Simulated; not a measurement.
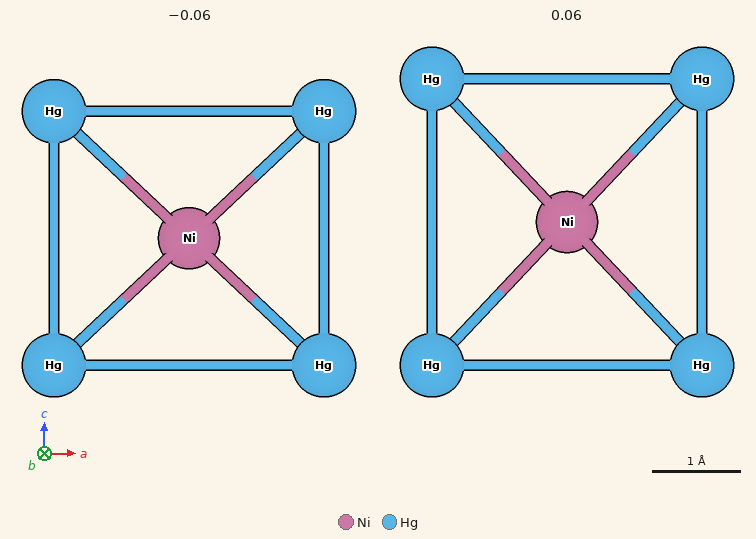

A crystal of NiHg (set up in P4/mmm), under strain along c alone (the other axes held, atoms fixed by symmetry), with energies (extrapolated to zero smearing) counted from the relaxed crystal, which is the row at zero. The picture shows the first and the last member. The picture is a ball-and-stick view of the cell of the calculation, seen along the b axis.

Computed with an electronic-structure code: DFT PBEsol, scalar-relativistic, plane waves, PAW. Settings: plane-wave cutoff 420 eV; k-point mesh 14 × 14 × 14; occupations gaussian; smearing width 0.1 eV; no spin polarisation.

| strain | energy (meV/atom) | a (Å) | c (Å) |
| --- | --- | --- | --- |
| −0.06 | 30.02 | 3.088 | 2.905 |
| −0.04 | 12.63 | 3.088 | 2.967 |
| −0.02 | ? | ? | ? |
| 0.0 | 0.00 | 3.088 | 3.090 |
| 0.02 | 2.81 | 3.088 | 3.152 |
| 0.04 | 10.56 | 3.088 | 3.214 |
| 0.06 | 22.70 | 3.088 | 3.276 |

Estimate the missing row from the others, and compare with the calculation.

Answer. A parabola through three neighbouring rows (−0.06, −0.04, 0.0) gives, with Lagrange weights, (−0.3333)(30.02) + (1.0000)(12.63) + (0.3333)(0.00) = 2.62 meV/atom. The calculation gives 2.97 meV/atom (a = 3.088 Å, c = 3.029 Å). The estimate is 0.35 meV/atom too low. From the first member to the last: Hg–Hg 2.905 → 3.276 Å, Ni–Ni 2.905 → 3.276 Å, Hg–Ni 2.623 → 2.730 Å.

The whole series:

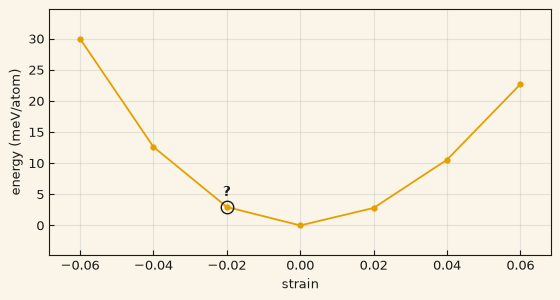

Timing: 7 of the runs behind this (PBEsol single point; inputs of 2 atoms) took 6.5 to 8.3 s of wall time each (median 6.7 s), on one thread (processor not recorded). The program was a development build.
